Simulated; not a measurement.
## Single-point calculation, with input and output: CdTe

The run: single-point calculation of CdTe (F-43m, 32 atoms in the cell). Method and program: DFT PBE, scalar-relativistic, plane waves, PAW, no spin polarisation.

The structure derives from a Materials Project entry. It belongs to a series of runs on one base structure; here: the perfect crystal in a cell of 32 atoms.

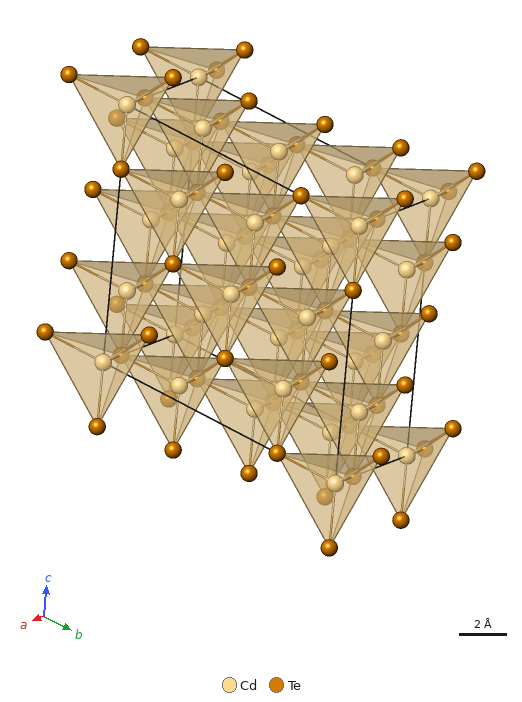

Fig. 1: The input geometry (polyhedral view of the cell of the calculation, seen slightly off an axis; polyhedra are completed across the faces of the cell).

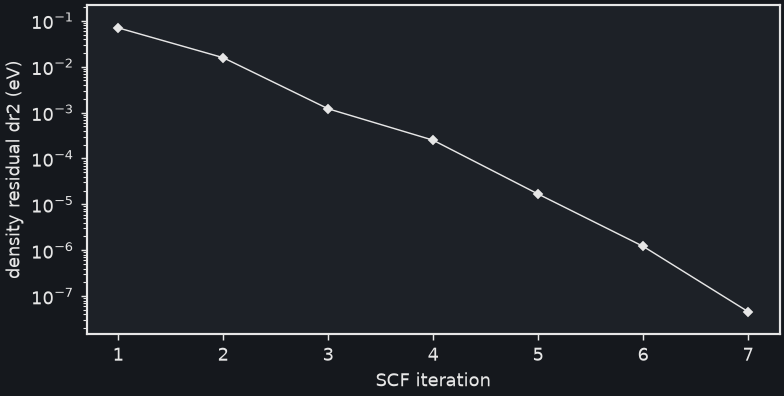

Fig. 2: Convergence of the self-consistent field: density residual dr2 against the SCF iteration. The residual falls at every step.

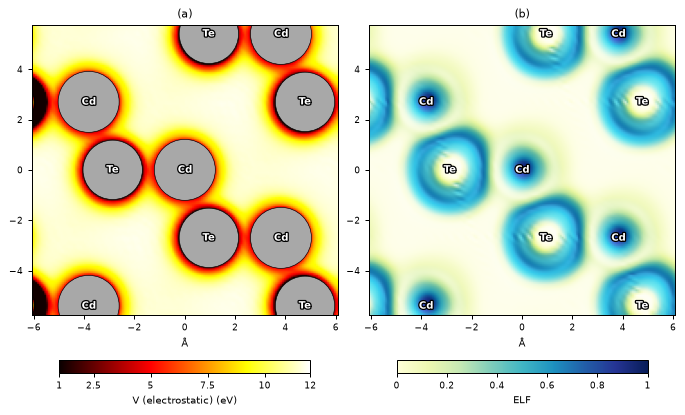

Fig. 3: (a) electrostatic potential energy of an electron; (b) electron localisation function on the (100) plane of the calculation cell. Grey discs, where drawn, cover atomic cores. The plane passes through Cd and Te nuclei. Cd–Te (2.87 Å): the ELF peaks at about 0.70 in the valence shell of Te, 1.2 Å from its nucleus, and drops to about 0.15 between the two atoms. The strong features right at Cd lie inside the PAW spheres (semicore, d or f shells) and say nothing about bonding. Outside the cores the potential energy rises away from the atoms and is highest about 2.9 Å from the nearest atoms; outside the discs it spans about 11 eV, and its zero is arbitrary. The plotted fields are those of the smooth pseudo-waves, so they aren't physical inside the PAW spheres.

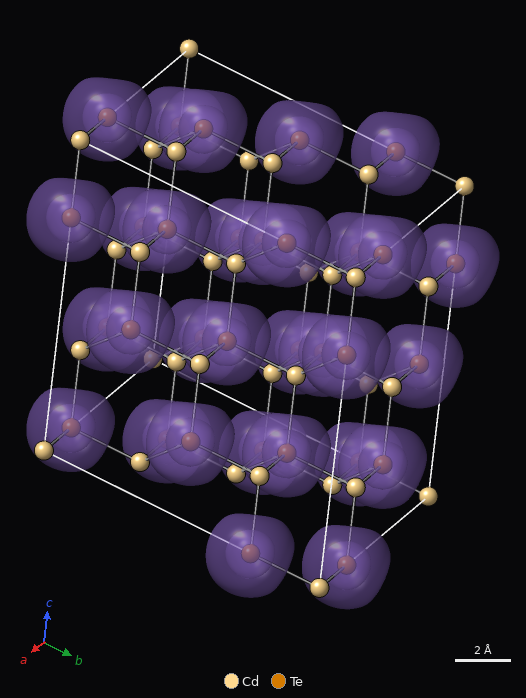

Fig. 4: Isosurface of the ELF at 0.5 (purple), seen slightly off an axis. Only the valence region is drawn (cores and ρ < 0.01 e/Å³ removed). Sticks mark near contacts. The outline is the calculation cell. Along the contacts the grid gives the following. Cd–Te (2.87 Å): the ELF peaks at about 0.70 in the valence shell of Te, 1.3 Å from its nucleus, and drops to about 0.15 between the two atoms.

These pictures come from the run below.

## Input
```yaml
crystal:
  lattice:
    - [-6.6192623122, -6.6192623122, 6.6192623122]
    - [6.6192623122, -6.6192623122, -6.6192623122]
    - [6.6192623122, 6.6192623122, 6.6192623122]
  atoms:
    - { symbol: Cd, position: [0.25, 0.75, 0.0] }
    - { symbol: Cd, position: [0.0, 0.75, 0.25] }
    - { symbol: Cd, position: [0.5, 0.5, 0.0] }
    - { symbol: Cd, position: [0.25, 0.5, 0.25] }
    - { symbol: Cd, position: [0.0, 0.5, 0.5] }
    - { symbol: Cd, position: [0.75, 0.75, 0.5] }
    - { symbol: Cd, position: [0.5, 0.75, 0.75] }
    - { symbol: Cd, position: [0.0, 0.0, 0.0] }
    - { symbol: Cd, position: [0.75, 0.25, 0.0] }
    - { symbol: Cd, position: [0.5, 0.25, 0.25] }
    - { symbol: Cd, position: [0.25, 0.25, 0.5] }
    - { symbol: Cd, position: [0.0, 0.25, 0.75] }
    - { symbol: Cd, position: [0.75, 0.5, 0.75] }
    - { symbol: Cd, position: [0.75, 0.0, 0.25] }
    - { symbol: Cd, position: [0.5, 0.0, 0.5] }
    - { symbol: Cd, position: [0.25, 0.0, 0.75] }
    - { symbol: Te, position: [0.25, 0.75, 0.75] }
    - { symbol: Te, position: [0.0, 0.75, 0.0] }
    - { symbol: Te, position: [0.5, 0.5, 0.75] }
    - { symbol: Te, position: [0.25, 0.5, 0.0] }
    - { symbol: Te, position: [0.0, 0.5, 0.25] }
    - { symbol: Te, position: [0.75, 0.75, 0.25] }
    - { symbol: Te, position: [0.5, 0.75, 0.5] }
    - { symbol: Te, position: [0.0, 0.0, 0.75] }
    - { symbol: Te, position: [0.75, 0.25, 0.75] }
    - { symbol: Te, position: [0.5, 0.25, 0.0] }
    - { symbol: Te, position: [0.25, 0.25, 0.25] }
    - { symbol: Te, position: [0.0, 0.25, 0.5] }
    - { symbol: Te, position: [0.75, 0.5, 0.5] }
    - { symbol: Te, position: [0.75, 0.0, 0.0] }
    - { symbol: Te, position: [0.5, 0.0, 0.25] }
    - { symbol: Te, position: [0.25, 0.0, 0.5] }
basis:
  ecutwfc: 420
  xc_grid: 2
kpoints:
  mp_grid: { grid: [2, 2, 2], shift: [0.5, 0.5, 0.5] }
hamiltonian:
  xc: pbe
scf:
  occupations: { method: gaussian, width: 0.01 }
output:
  forces: true
  stress: true
  eigenvalues: true
  write_density: true
  write_potential: true
  elf: true
  volumetric_format: npy
```

Launch command:
```bash
dft run input.yaml --threads 4 --pin off --max-ram 8192MiB --backend cpu --events-out ev --progress --plain --runs-dir out
```

## Output
```
Engine: dft, x86_64-unknown-linux-gnu
Pseudopotentials: kind: paw
Pseudopotential: Cd, paw, valence charge 20, recommended cutoff 420 eV (normal), Cd.paw
Pseudopotential: Te, paw, valence charge 16, recommended cutoff 420 eV (normal), Te.paw
Functional definition: PBE
  parameter kappa = 0.804
  parameter beta = 0.06672455060314922
  exchange = pbe_x(kappa = kappa, mu = beta*pi^2/3)
  correlation = pbe_c(beta = beta)
Crystal: 32 atoms, lattice volume = 1160.082 Å³
Basis set: ecut = 420 eV, 22663 PW (Γ), exchange–correlation on 160×160×160 points (8 copies of the dense FFT grid, shifted against one another)
Bands: 346, of which v1, the nominal top of the filled ones, is band 288 counted from 1 (287 counted from 0)
Symmetry: 384 space group operations
Space group: F-43m (ITA 216), of the structure as read, at distance tolerance 1.1e-4 Å
k-points: 2 of 8 (time reversal used)
Non-local potential: Cd, projectors of the file, l = 0: 3, l = 1: 2, l = 2: 2, l = 3: 1
Non-local potential: Te, projectors of the file, l = 0: 2, l = 1: 2, l = 2: 2, l = 3: 2
PAW form: soft (Blöchl's): semilocal exchange-correlation on the pseudo side does not see the compensation charge
PAW one-centre angular grid: Cd, 590 points (default); XC on 64 Gauss nodes
PAW one-centre angular grid: Te, 590 points (default); XC on 64 Gauss nodes
Initial density: superposition of atomic densities (neutral atoms: chi_scale 0, normalization atom), corrected by the library's trained network
Initial wavefunctions: pseudopotential atomic-orbital guess
Functional: x = pbe(κ = 0.804, μ = 0.2195149727645171), c = pbe(β = 0.06672455060314922)
SCF iter   1: F=—  HF=-243765.464561 eV  |F-HF|=—  |Δ(HF+E_count)|=         —  Δρ=1.52e-3  dr2=7.01e-2  ethr=1.77e-3  ⟨swp⟩=6.0  Hψ=2459  notcnv=0  defer=36
preconditioner: auto → Resta (q_TF=auto, 2.428 Å⁻¹)  ε∞=3.9  [insulator: Δε(μ)=2.159 eV  Ē_g=10.919 eV  σ=0.010 eV  W_gap=1.00  n_scr=320 (ndim 8)  ℏωp=18.5 eV  f_vac=0.208  D(μ)=0.00/eV (n_scr^D=0)  ε∞_Penn≈3.9]
SCF iter   2: F=—  HF=-243765.455649 eV  |F-HF|=—  |Δ(HF+E_count)|=   8.91e-3  Δρ=7.76e-4  dr2=1.57e-2  ethr=1.22e-5  ⟨swp⟩=3.0  Hψ=1100  notcnv=0  defer=107
SCF iter   3: F=—  HF=-243765.454646 eV  |F-HF|=—  |Δ(HF+E_count)|=   1.00e-3  Δρ=3.13e-4  dr2=1.21e-3  ethr=2.72e-6  ⟨swp⟩=2.0  Hψ=882  notcnv=0  defer=107
SCF iter   4: F=—  HF=-243765.455100 eV  |F-HF|=—  |Δ(HF+E_count)|=   4.53e-4  Δρ=1.05e-4  dr2=2.50e-4  ethr=2.11e-7  ⟨swp⟩=2.0  Hψ=853  notcnv=0  defer=107
SCF iter   5: F=—  HF=-243765.455384 eV  |F-HF|=—  |Δ(HF+E_count)|=   2.84e-4  Δρ=2.83e-5  dr2=1.68e-5  ethr=4.34e-8  ⟨swp⟩=2.0  Hψ=873  notcnv=0  defer=107
SCF iter   6: F=—  HF=-243765.456157 eV  |F-HF|=—  |Δ(HF+E_count)|=   7.73e-4  Δρ=1.07e-5  dr2=1.22e-6  ethr=2.92e-9  ⟨swp⟩=2.0  Hψ=873  notcnv=0  defer=107
SCF iter   7: F=-243765.456160 eV  HF=-243765.456160 eV  |F-HF|=8.92e-8  |Δ(HF+E_count)|=   3.32e-6  Δρ=1.99e-6  dr2=4.60e-8  ethr=1.74e-11  ⟨swp⟩=15.0  Hψ=5690  notcnv=0
SCF 1 converged in 7 iterations: F = -243765.456160 eV  dr2 = 4.60e-8
  greatest PAW one-centre occupation: 1.000 electrons in one spin orbital (limit 2), on the Cd atom at site 15 (counted from 0), in its partial waves of l = 0
SCF converged after 7 iterations
Free energy (F): -243765.456160 eV
Harris-Foulkes:  -243765.456160 eV  (|F-HF|=8.92e-8)
Internal energy: -243765.456160 eV  (E = F + TS)
E sigma→0 (E₀):  -243765.456160 eV
Fermi energy:    7.354989 eV
--- Per-component energies (eV) ---
  E_band       = -13045.179810
  E_kinetic    = 10952.719722
  E_local      = -88905.583217  (includes V_loc(G=0)·N_el)
  E_nonlocal   = -4428.038416
  E_hartree    = 44634.784236
  E_xc         = -4807.341658
  E_vxc        = -5199.759885  (∫ρ·V_xc dr)
  E_paw        = -139936.483649  (= ΣΔE_a)
  E_vpaw       = -14734.098329  (= ΣTr[D̂ρ^β])
  E_aug_tail   = -0.002563  (compensation charges beyond the density's cutoff)
  E_ewald      = -61275.510614
  E_smearing   = -0.000000  (= −TS)
  E_closure    = 0.000000  (closes the sum)
  Σ components = -243765.456160   (vs F -243765.456160, Δ=0.00e0)
--- Forces (eV/Å), atoms counted from 1 ---
  atom   1  Cd    -0.00000000     0.00000000    -0.00000000
  atom   2  Cd    -0.00000000     0.00000000    -0.00000000
  atom   3  Cd    -0.00000000     0.00000000     0.00000000
  atom   4  Cd    -0.00000000     0.00000000     0.00000000
  atom   5  Cd    -0.00000000     0.00000000    -0.00000000
  atom   6  Cd    -0.00000000     0.00000000     0.00000000
  atom   7  Cd    -0.00000000     0.00000000     0.00000000
  atom   8  Cd    -0.00000000     0.00000000     0.00000000
  atom   9  Cd    -0.00000000     0.00000000     0.00000000
  atom  10  Cd     0.00000000     0.00000000    -0.00000000
  atom  11  Cd    -0.00000000     0.00000000     0.00000000
  atom  12  Cd    -0.00000000     0.00000000    -0.00000000
  atom  13  Cd    -0.00000000     0.00000000    -0.00000000
  atom  14  Cd    -0.00000000     0.00000000    -0.00000000
  atom  15  Cd    -0.00000000     0.00000000     0.00000000
  atom  16  Cd     0.00000000     0.00000000     0.00000000
  atom  17  Te    -0.00000000    -0.00000000     0.00000000
  atom  18  Te     0.00000000     0.00000000    -0.00000000
  atom  19  Te    -0.00000000    -0.00000000     0.00000000
  atom  20  Te    -0.00000000     0.00000000    -0.00000000
  atom  21  Te     0.00000000     0.00000000    -0.00000000
  atom  22  Te    -0.00000000     0.00000000     0.00000000
  atom  23  Te    -0.00000000     0.00000000     0.00000000
  atom  24  Te     0.00000000     0.00000000    -0.00000000
  atom  25  Te    -0.00000000     0.00000000     0.00000000
  atom  26  Te    -0.00000000     0.00000000     0.00000000
  atom  27  Te    -0.00000000     0.00000000    -0.00000000
  atom  28  Te     0.00000000     0.00000000    -0.00000000
  atom  29  Te     0.00000000     0.00000000    -0.00000000
  atom  30  Te     0.00000000     0.00000000    -0.00000000
  atom  31  Te    -0.00000000     0.00000000     0.00000000
  atom  32  Te     0.00000000     0.00000000    -0.00000000
  max |Σ_I F_I| component: 8.76e-27 eV/Å
--- Stress (GPa, compression-positive) ---
       -0.008731      -0.000000      -0.000000
       -0.000000      -0.008731       0.000000
       -0.000000      -0.000000      -0.008731
  P = ⅓ Tr σ = -0.0087 GPa (-0.087 kbar)
--- Band table (eV) ---
  k-point 0: bands = ["-95.3803", "-95.3803", "-95.3803", "-95.3803", "-95.3803", "-95.3803", "-95.3803", "-95.3803", "-95.3803", "-95.3803", ... 136 levels left out ..., "-4.0650", "-4.0650", "-3.8451", "-3.8451", "-3.8451", "-3.8451", "-3.8451", "-3.8451", "-3.8451", "-3.8451", "-3.8451", "-3.8451", "-3.8451", "-3.8451", "-1.4541", "-1.4541", "-1.4541", "-1.4541", "-1.4541", "-1.4541", "-1.4541", "-1.4541", "-1.4024", "-1.4024", "-1.4024", "-1.4024", "-1.4024", "-1.4024", "-1.4024",
      "-1.4024", "-1.4024", "-1.4024", "-1.4024", "-1.4024", "-1.3883", "-1.3883", "-1.3883", "-1.3883", "-1.3883", "-1.3883", "-1.3883", "-1.3883", "-1.3883", "-1.3883", "-1.3883", "-1.3883", "-1.3042", "-1.3042", "-1.3042", "-1.3042", "-1.2983", "-1.2983", "-1.2983", "-1.2983", "-1.2983", "-1.2983", "-1.2983", "-1.2983", "-1.2983", "-1.2983", "-1.2983", "-1.2983", "-1.2669", "-1.2669", "-1.2669", "-1.2669", "-1.2669", "-1.2669", "-1.2669",
      "-1.2669", "-1.2533", "-1.2533", "-1.2533", "-1.2533", "-1.2533", "-1.2533", "-1.2533", "-1.2533", "-1.2533", "-1.2533", "-1.2533", "-1.2533", "-0.9147", "-0.9147", "-0.9147", "-0.9147", "-0.9147", "-0.9147", "-0.9147", "-0.9147", "-0.9147", "-0.9147", "-0.9147", "-0.9147", "2.8087", "2.8087", "2.8087", "2.8087", "2.8087", "2.8087", "2.8087", "2.8087", "2.8087", "2.8087", "2.8087", "2.8087", "4.0367", "4.0367", "4.0367",
      "4.0367", "4.7397", "4.7397", "4.7397", "4.7397", "4.7397", "4.7397", "4.7397", "4.7397", "4.7397", "4.7397", "4.7397", "4.7397", "5.3767", "5.3767", "5.3767", "5.3767", "5.3767", "5.3767", "5.3767", "5.3767", "5.3767", "5.3767", "5.3767", "5.3767", "6.2192", "6.2192", "6.2192", "6.2192", "6.2192", "6.2192", "6.2192", "6.2192", "8.4768", "8.4768", "8.4768", "8.4768", "9.5353", "9.5353", "9.5353",
      "9.5353", "9.5353", "9.5353", "9.5353", "9.5353", "9.5353", "9.5353", "9.5353", "9.5353", "11.0337", "11.0337", "11.0337", "11.0337", "11.0337", "11.0337", "11.0337", "11.0337", "11.0337", "11.0337", "11.0337", "11.0337", "11.7617", "11.7617", "11.7617", "11.7617", "11.7617", "11.7617", "11.7617", "11.7617", "11.8429", "11.8429", "11.8429", "11.8429", "12.7368", "12.7368", "12.7368", "12.7368", "12.7368", "12.7368", "12.7368",
      "12.7368", "12.7368", "12.7368", "12.7368", "12.7368", "13.2630", "13.2630", "13.2630", "13.2630", "13.2630", "13.2630"]
  k-point 1: bands = ["-95.3803", "-95.3803", "-95.3803", "-95.3803", "-95.3803", "-95.3803", "-95.3803", "-95.3803", "-95.3803", "-95.3803", ... 136 levels left out ..., "-3.9764", "-3.9764", "-3.9764", "-3.8974", "-3.8974", "-3.8974", "-3.8974", "-3.8542", "-3.8238", "-3.8238", "-3.8238", "-3.8238", "-3.7932", "-3.7932", "-1.4657", "-1.4657", "-1.4395", "-1.4306", "-1.4306", "-1.4306", "-1.4306", "-1.4247", "-1.4247", "-1.4247", "-1.4247", "-1.4237", "-1.4237", "-1.4237", "-1.4237",
      "-1.4207", "-1.4207", "-1.4207", "-1.4207", "-1.3975", "-1.3975", "-1.3975", "-1.3975", "-1.3869", "-1.3869", "-1.3869", "-1.3869", "-1.3705", "-1.3705", "-1.3685", "-1.3685", "-1.3667", "-1.3667", "-1.3391", "-1.3159", "-1.3159", "-1.3014", "-1.3014", "-1.3014", "-1.3014", "-1.2858", "-1.2858", "-1.2858", "-1.2858", "-1.2718", "-1.2657", "-1.2657", "-1.2657", "-1.2657", "-1.2645", "-1.2645", "-1.2645", "-1.2645", "-1.2645", "-1.2645",
      "-1.2645", "-1.2645", "-1.2631", "-1.2584", "-1.2584", "-1.2584", "-1.2584", "-1.2496", "-1.2496", "-1.2451", "-1.1811", "-1.1811", "-1.1811", "-1.1811", "-1.0005", "-0.9932", "-0.9932", "-0.9932", "-0.9932", "-0.8519", "-0.8519", "-0.8519", "-0.8519", "-0.8134", "-0.8134", "2.6467", "2.6467", "2.7754", "2.7754", "2.7754", "2.7754", "2.7969", "2.7969", "2.7969", "2.7969", "3.0208", "3.6843", "3.6843", "3.6843", "3.6843",
      "4.3713", "4.3713", "4.3713", "4.3713", "4.7235", "4.7235", "4.7916", "4.7916", "5.1296", "5.1296", "5.2672", "5.2672", "5.2672", "5.2672", "5.2801", "5.2801", "5.2801", "5.2801", "5.2942", "5.2942", "5.2942", "5.2942", "5.3658", "5.8735", "5.8735", "5.8735", "5.8735", "5.8973", "5.8973", "5.8973", "5.8973", "6.2697", "6.2697", "8.4403", "9.0030", "9.0030", "9.0030", "9.0030", "9.2998", "9.5220",
      "9.5220", "9.5220", "9.5220", "9.6420", "9.8446", "9.8446", "9.9978", "9.9978", "10.1034", "10.1034", "10.1034", "10.1034", "10.6328", "10.6328", "10.6328", "10.6328", "10.6733", "11.5428", "11.5428", "11.5428", "11.5428", "11.6025", "11.6025", "11.6025", "11.6025", "11.7629", "11.7629", "11.9731", "11.9731", "11.9731", "11.9731", "12.0707", "12.0707", "12.0707", "12.0707", "12.1182", "12.1182", "12.1182", "12.1182", "12.7887",
      "12.7887", "12.7887", "12.7887", "13.2024", "13.2024", "13.2024", "13.2024", "13.8792", "13.8792", "13.9824", "13.9824"]
```

## Summary

| quantity | value |
| --- | --- |
| outcome | converged |
| space group (tolerance 0.01 Å) | F-43m (216) |
| electrons treated | 576 |
| free energy | −243765.4562 eV |
| Fermi energy | 7.355 eV |
| gap on the k-point mesh | 2.17 eV |
| pressure | −0.01 GPa |
| largest force (length of the vector) | under 0.001 eV/Å |
| hardware | 4 threads of Intel Xeon @ 2.70GHz, 189 GiB of memory available, shared host |
| wall time | 38 s (CPU time 2.4 min) |
| peak memory | 3.7 GiB |
